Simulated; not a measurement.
## Two runs on TaN

System: TaN (P6/mmm, 6 atoms in the cell).
Method of run 1: DFT PBE, scalar-relativistic, plane waves, PAW, no spin polarisation.

The structure derives from an entry of the Crystallography Open Database. Text and figures count atoms from 1; the logs count them from 0 in places.

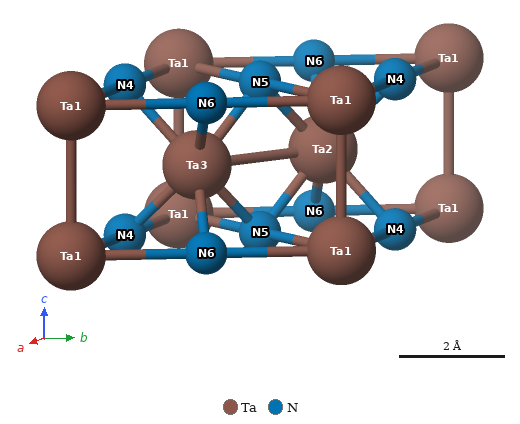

Fig. 1: The structure as given in the input (ball-and-stick view of the cell of the calculation, seen slightly off an axis; atoms are numbered from 1 in the order of the input).

**Input, run 1**
```yaml
crystal:
  lattice:
    - [5.191, 0.0, 0.0]
    - [-2.5955, 4.495537871, 0.0]
    - [0.0, 0.0, 2.908]
  atoms:
    - { symbol: Ta, position: [0.0, 0.0, 0.0] }
    - { symbol: Ta, position: [0.3333333333, 0.6666666667, 0.5] }
    - { symbol: Ta, position: [0.6666666667, 0.3333333333, 0.5] }
    - { symbol: "N", position: [0.5, 0.0, 0.0] }
    - { symbol: "N", position: [0.5, 0.5, 0.0] }
    - { symbol: "N", position: [0.0, 0.5, 0.0] }
basis:
  ecutwfc: 500
  fft_grid_basis: typed
kpoints:
  mp_grid: { grid: [6, 6, 10] }
hamiltonian:
  xc: pbe
  pseudopotentials: { kind: paw }
scf:
  occupations: { method: gaussian, width: 0.05 }
output:
  forces: true
  stress: true
  eigenvalues: true
  bader: true
  write_density: true
  volumetric_format: npy
  elf: true
```

Command:
```bash
dft run input.yaml --threads 2 --pin off --max-ram 4096MiB --backend cpu --events-out ev --progress --plain --runs-dir out
```

Hardware: 2 threads of Arm Neoverse N1, 98 GiB of memory available, shared host.

**Output, shortened to warnings, some set-up lines, iterations and results (run 1)**
```
Basis set: ecut = 500 eV, 1763 PW (Γ), exchange–correlation on 80×80×48 points (8 copies of the dense FFT grid, shifted against one another)
Symmetry: 24 space group operations
k-points: 42 of 360
Initial density: superposition of atomic densities (neutral atoms: chi_scale 0, normalization atom), corrected by the library's trained network
[...]
SCF iter   1: F=—  HF=-30953.042815 eV  |F-HF|=—  |Δ(HF+E_count)|=         —  Δρ=9.86e-3  dr2=1.11e-1  ethr=1.77e-3  ⟨swp⟩=5.8  Hψ=5731  notcnv=0
SCF iter   2: F=—  HF=-30953.023824 eV  |F-HF|=—  |Δ(HF+E_count)|=   1.90e-2  Δρ=3.62e-3  dr2=7.25e-3  ethr=2.06e-4  ⟨swp⟩=2.2  Hψ=2013  notcnv=0  defer=61
SCF iter   3: F=—  HF=-30953.023062 eV  |F-HF|=—  |Δ(HF+E_count)|=   7.63e-4  Δρ=1.74e-3  dr2=1.76e-3  ethr=1.34e-5  ⟨swp⟩=2.1  Hψ=1651  notcnv=0  defer=61
SCF iter   4: F=—  HF=-30953.022901 eV  |F-HF|=—  |Δ(HF+E_count)|=   1.61e-4  Δρ=3.84e-4  dr2=1.08e-4  ethr=3.27e-6  ⟨swp⟩=2.8  Hψ=2340  notcnv=0  defer=61
SCF iter   5: F=—  HF=-30953.022881 eV  |F-HF|=—  |Δ(HF+E_count)|=   1.96e-5  Δρ=1.41e-4  dr2=1.07e-5  ethr=2.01e-7  ⟨swp⟩=2.0  Hψ=1944  notcnv=0  defer=61
SCF iter   6: F=—  HF=-30953.022872 eV  |F-HF|=—  |Δ(HF+E_count)|=   9.61e-6  Δρ=3.43e-5  dr2=5.97e-7  ethr=1.98e-8  ⟨swp⟩=2.0  Hψ=1551  notcnv=0  defer=61
SCF iter   7: F=-30953.022872 eV  HF=-30953.022872 eV  |F-HF|=1.13e-9  |Δ(HF+E_count)|=   4.94e-8  Δρ=3.02e-6  dr2=2.40e-9  ethr=1.85e-10  ⟨swp⟩=9.8  Hψ=6151  notcnv=0
SCF 1 converged in 7 iterations: F = -30953.022872 eV  dr2 = 2.40e-9
SCF converged after 7 iterations
Free energy (F): -30953.022872 eV
Harris-Foulkes:  -30953.022872 eV  (|F-HF|=1.13e-9)
Internal energy: -30953.021851 eV  (E = F + TS)
E sigma→0 (E₀):  -30953.022361 eV
Entropy (-TS):   -0.001020 eV (-0.170 meV/atom)
Fermi energy:    19.479587 eV
--- Per-component energies (eV) ---
  E_band       = -215.058892
  E_kinetic    = 1500.045195
  E_local      = -2067.638713  (includes V_loc(G=0)·N_el)
  E_nonlocal   = 180.961436
  E_hartree    = 708.032939
  E_xc         = -839.294836
  E_vxc        = -846.357522  (∫ρ·V_xc dr)
  E_paw        = -25573.017215  (= ΣΔE_a)
  E_vpaw       = -398.135571  (= ΣTr[D̂ρ^β])
  E_aug_tail   = 0.000354  (compensation charges beyond the density's cutoff)
  E_ewald      = -4862.111011
  E_smearing   = -0.001020  (= −TS)
  E_closure    = -0.000000  (closes the sum)
  Σ components = -30953.022872   (vs F -30953.022872, Δ=0.00e0)
--- Forces (eV/Å), atoms counted from 1 ---
  atom   1  Ta     0.00000000     0.00000000     0.00000000
  atom   2  Ta     0.00000000    -0.00000000     0.00000000
  atom   3  Ta     0.00000000     0.00000000     0.00000000
  atom   4  N      0.00000000     0.00000000     0.00000000
  atom   5  N      0.00000000     0.00000000     0.00000000
  atom   6  N      0.00000000     0.00000000     0.00000000
  max |Σ_I F_I| component: 9.25e-18 eV/Å
--- Stress (GPa, compression-positive) ---
        9.047922       0.000000       0.000000
       -0.000000       9.047922       0.000000
        0.000000       0.000000      10.689382
  P = ⅓ Tr σ = 9.5951 GPa (95.951 kbar)
--- Bader charges: 6 sites ---
  site symbol  charge [e]  shift [e]
     0     Ta      0.7826     0.0013
     1     Ta      2.1389     0.0030
     2     Ta      2.1389     0.0030
     3      N     -1.6868     0.0016
     4      N     -1.6868     0.0016
     5      N     -1.6868     0.0016
  estimated error of the sums over rays = 9.5e-4 e
```

For run 2 the input was changed thus:
```diff
-  xc: pbe
+  xc: hse06
-  elf: true
```

How does run 2 compare with run 1?

The total energies belong to different methods, so their difference says nothing on which is more stable or more accurate. The pressure goes from 9.60 to 1.88 GPa. The functional changes from PBE to HSE06. The SCF takes 22 iterations against 7. On the same kind of shared host run 2 took about 5 times as long.

**Output, shortened to warnings, some set-up lines, iterations and results (run 2)**
```
Warning: output.stress: scf.convergence.dr2_threshold = 1e-7 eV (the SCF's general default) is looser than the 6e-10 eV advised for a printed stress (1e-10 eV for each atom of the cell: 6). What an SCF threshold leaves in a stress goes as its square root, and in the free energy as the threshold itself, and one threshold admits the most on a small cell: of the crystals measured, under no hybrid …
Warning: output.stress: scf.exx.energy_threshold = 1e-6 eV is looser than the 6e-8 eV advised for a stress under a hybrid functional (1e-8 eV for each atom of the cell: 6). Every SCF of the exchange loop can meet its threshold on dr2 while the loop round them stops early: no threshold on dr2 bounds what that leaves in the stress. Set scf.exx.energy_threshold to 6e-8 eV or tighter. The threshold …
Basis set: ecut = 500 eV, 1763 PW (Γ), exchange–correlation on 80×80×48 points (8 copies of the dense FFT grid, shifted against one another)
Symmetry: 24 space group operations
k-points: 42 of 360
Initial density: superposition of atomic densities (neutral atoms: chi_scale 0, normalization atom), corrected by the library's trained network
[...]
SCF iter   1: F=—  HF=-30953.021849 eV  |F-HF|=—  |Δ(HF+E_count)|=         —  Δρ=1.33e-2  dr2=1.71e-1  ethr=1.77e-3  ⟨swp⟩=5.1  Hψ=5668  notcnv=0
SCF iter   2: F=—  HF=-30952.979092 eV  |F-HF|=—  |Δ(HF+E_count)|=   4.28e-2  Δρ=2.99e-3  dr2=3.05e-3  ethr=5.62e-6  ⟨swp⟩=3.6  Hψ=6786  notcnv=0  defer=2
SCF iter   3: F=—  HF=-30952.979158 eV  |F-HF|=—  |Δ(HF+E_count)|=   6.64e-5  Δρ=1.22e-3  dr2=3.41e-4  ethr=5.62e-6  ⟨swp⟩=3.0  Hψ=2740  notcnv=0  defer=1
SCF iter   4: F=—  HF=-30952.979435 eV  |F-HF|=—  |Δ(HF+E_count)|=   2.76e-4  Δρ=2.50e-4  dr2=1.31e-5  ethr=6.32e-7  ⟨swp⟩=3.0  Hψ=3019  notcnv=0  defer=1
SCF iter   5: F=—  HF=-30952.979451 eV  |F-HF|=—  |Δ(HF+E_count)|=   1.66e-5  Δρ=2.41e-5  dr2=2.74e-7  ethr=2.42e-8  ⟨swp⟩=4.0  Hψ=3199  notcnv=0  defer=1
[... 15 lines ...]
SCF iter   3: F=—  HF=-30954.592873 eV  |F-HF|=—  |Δ(HF+E_count)|=   3.32e-6  Δρ=1.30e-5  dr2=1.13e-7  ethr=3.83e-10  ⟨swp⟩=5.0  Hψ=4340  notcnv=0
SCF iter   4: F=—  HF=-30954.592873 eV  |F-HF|=—  |Δ(HF+E_count)|=   3.39e-8  Δρ=2.56e-6  dr2=7.36e-8  ethr=1.89e-10  ⟨swp⟩=3.4  Hψ=2737  notcnv=0
SCF iter   5: F=—  HF=-30954.592873 eV  |F-HF|=—  |Δ(HF+E_count)|=   3.73e-7  Δρ=3.30e-6  dr2=1.82e-8  ethr=6.14e-12  ⟨swp⟩=5.7  Hψ=4531  notcnv=0
SCF iter   6: F=-30954.592873 eV  HF=-30954.592873 eV  |F-HF|=8.62e-10  |Δ(HF+E_count)|=   4.72e-8  Δρ=1.53e-6  dr2=1.48e-9  ethr=6.14e-12  ⟨swp⟩=5.4  Hψ=3758  notcnv=0  …
SCF 3 converged in 6 iterations: F = -30954.592873 eV  dr2 = 1.48e-9
  Residual-converged pass: ⟨swp⟩=2.8  Hψ=2532  notcnv=0  max |occ|·‖R‖ = 2.4e-6 eV (tolerance 2.4e-6 eV)  dr2=1.49e-9  dr2_onsite=4.65e-11  max |Δocc| = 1.2e-13
hybrid outer 2: dexx = +5.816e-6 eV, tail = 1.47e-8 eV, Δε = 2.06e-3 eV (about 4.07e-5 eV left of the loop's levels)
hybrid SCF converged: 2 outer / 14 inner (+8 warm-up), last move |dexx| = 5.82e-6 eV, tail = 1.47e-8 eV
Stability not checked: this state was not tested for a lower state beside it, because the functional holds exact exchange (a hybrid, or Hartree-Fock), whose exchange loop this test does not read (fock_operator; see scf.lower_state_search)
Free energy (F): -30954.592873 eV
Frozen-core exchange: fock
Harris-Foulkes:  -30954.592873 eV  (|F-HF|=8.62e-10)
Internal energy: -30954.592852 eV  (E = F + TS)
E sigma→0 (E₀):  -30954.592863 eV
Entropy (-TS):   -0.000021 eV (-0.003 meV/atom)
Fermi energy:    19.557320 eV
--- Per-component energies (eV) ---
  E_band       = -316.948116
  E_kinetic    = 1494.314342
  E_local      = -2048.593114  (includes V_loc(G=0)·N_el)
  E_nonlocal   = 183.994768
  E_hartree    = 698.606297
  E_xc         = -670.594651
  E_vxc        = -672.575128  (∫ρ·V_xc dr)
  E_exx        = -149.140774  (= α·E_x^exact, valence–valence)
  E_paw        = -25590.943667  (= ΣΔE_a)
  E_vpaw       = -373.020252  (= ΣTr[D̂ρ^β])
  E_aug_tail   = 0.000354  (compensation charges beyond the density's cutoff)
  E_ewald      = -4862.111011
  E_core_change = -10.125397  (= ΣΔE_core)
  E_smearing   = -0.000021  (= −TS)
  E_closure    = -0.000000  (closes the sum)
  Σ components = -30954.592873   (vs F -30954.592873, Δ=0.00e0)
--- Forces (eV/Å), atoms counted from 1 ---
  atom   1  Ta     0.00000000    -0.00000000     0.00000000
  atom   2  Ta    -0.00000000    -0.00000000     0.00000000
  atom   3  Ta    -0.00000000     0.00000000     0.00000000
  atom   4  N      0.00000000    -0.00000000     0.00000000
  atom   5  N      0.00000000     0.00000000     0.00000000
  atom   6  N     -0.00000000     0.00000000     0.00000000
  max |Σ_I F_I| component: 1.85e-17 eV/Å
--- Stress (GPa, compression-positive) ---
        2.394117      -0.000000       0.000000
        0.000000       2.394117       0.000000
        0.000000       0.000000       0.837537
  P = ⅓ Tr σ = 1.8753 GPa (18.753 kbar)
--- Bader charges: 6 sites ---
  site symbol  charge [e]  shift [e]
     0     Ta      0.8117     0.0017
     1     Ta      2.2705     0.0034
     2     Ta      2.2705     0.0034
     3      N     -1.7842     0.0017
     4      N     -1.7843     0.0017
     5      N     -1.7842     0.0017
  estimated error of the sums over rays = 8.0e-4 e
```

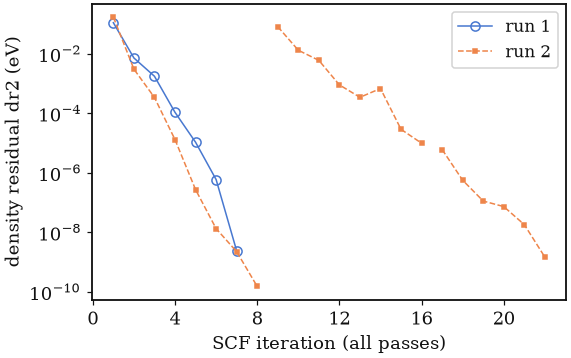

Fig. 2: Convergence of the two runs: density residual dr2 against the SCF iteration. A break in a curve parts two SCF passes. Run 1 takes 7 iterations in all, and run 2 takes 22.

**The two runs side by side**

| quantity | run 1 | run 2 |
| --- | --- | --- |
| outcome | converged | converged |
| free energy per atom (eV) | −5158.8371 | −5159.0988 |
| gap on the mesh (eV) | 0.00 | 0.00 |
| pressure (GPa) | 9.60 | 1.88 |
| largest force (eV/Å) | 0.000 | 0.000 |
| SCF iterations | 7 | 22 |
| irreducible k-points | 42 | 42 |
| plane waves at Γ | 1763 | 1763 |
| wall time (shared host) | 67 s | 5.6 min |

For both runs: Spin–orbit coupling is left out, which matters for Ta. For run 1: The cell is under a pressure of 9.6 GPa at this level, so it is not at its equilibrium volume. For run 2: Warnings: the exchange loop's threshold is looser than advised for the stress; the SCF threshold is looser than advised for the printed stress.
